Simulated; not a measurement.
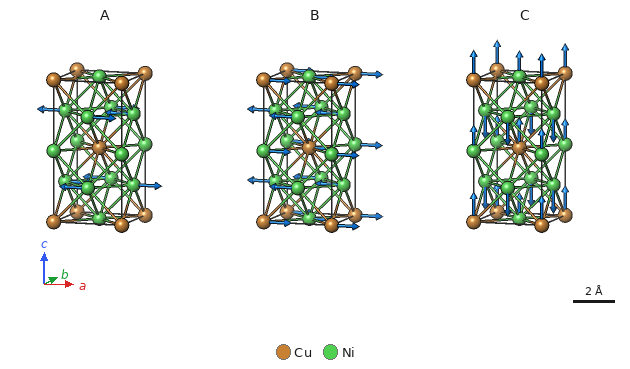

Three optical modes of crystalline CuNi$_{3}$ at the zone centre, in no order (one member of each degenerate set). The blue arrows are the displacements of the atoms (eigenvector over the root of the mass), of arbitrary overall length and sign. Style: ball-and-stick. Shown: the conventional cell (2 times the calculation's cell), slightly off an axis. Lengths and directions refer to the drawn axes.

The calculation used DFT PBE, scalar-relativistic, plane waves, PAW. Settings: plane-wave cutoff 420 eV; k-point mesh 18 × 18 × 18; occupations gaussian; smearing width 0.2 eV; collinear spin.

The frequencies depend somewhat on the k-mesh and the smearing.

**Order them from the lowest to the highest frequency (imaginary ones first).**

B (202 cm⁻¹), A (235 cm⁻¹), C (278 cm⁻¹). B, E_u: The Ni (4d) sublattice moves against the Cu and Ni (2b) sublattices, along a; the kinetic energy is shared as Ni 74 %, Cu 26 %. A, E_g: The Cu and Ni (2b) atoms stay at rest; all motion is along a; atoms of one kind move against one another, with no net shift of their sublattice. C, A₂u: The Cu and Ni (2b) sublattices move against the Ni (4d) sublattice, along c; the kinetic energy is shared as Ni 70 %, Cu 30 %. The crystal is metallic in this run.

A run of the PBE phonon calculation behind this took 35 min of wall time on 4 threads of Arm Neoverse V1, with a peak memory of 5.4 GiB. Launch command: `dft run input.yaml --threads 4 --pin off --max-ram 8192MiB --backend cpu --events-out ev --progress --plain --runs-dir out`. The host was shared, so the time is rough. The program was a development build.
